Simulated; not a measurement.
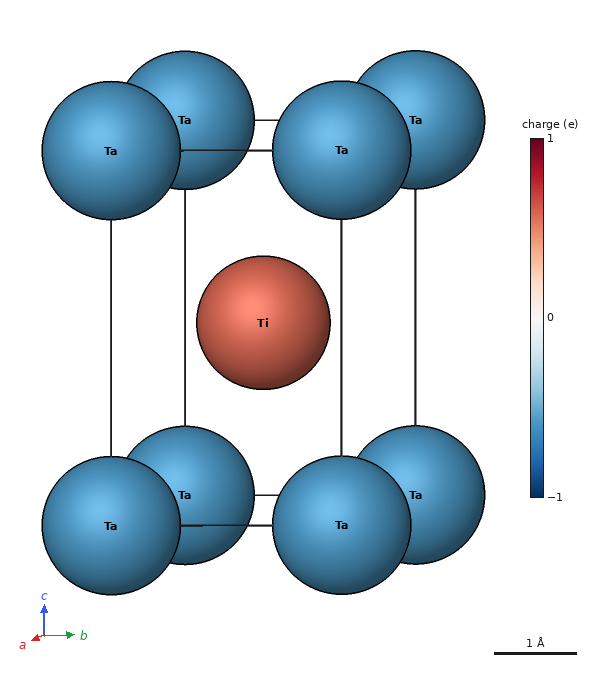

Spheres-only drawing of the structure, looking slightly off an axis. Thin lines show the simulation cell, with boundary atoms drawn in all their periodic places. The atoms of this TaTi cell are coloured by their Bader charge.

Results below were computed with DFT LDA, scalar-relativistic, plane waves, PAW; the settings were a kinetic-energy cutoff of 420 eV, a 16×16×10 sampling of the Brillouin zone, Gaussian smearing of 0.1 eV, no spin polarisation. The pressure of the cell is -10 GPa.

Question: Describe the charge distribution among the elements.

Answer: Most positive: Ti; most negative: Ta. Charges: about Ta -0.6 e; Ti +0.6 e.

Starting structure: a structure listed in the Materials Project. Earlier steps of the study may have refined or changed the cell and positions. A calculation with the program used it as input.

At this level of theory the cell isn't at rest (stretched, at -10 GPa), so its distances can differ from those at equilibrium, the more so the softer the solid.

The LDA single point behind this (2 atoms in its input) took 55 s (wall time) on one thread (processor not recorded). The program was a development build.
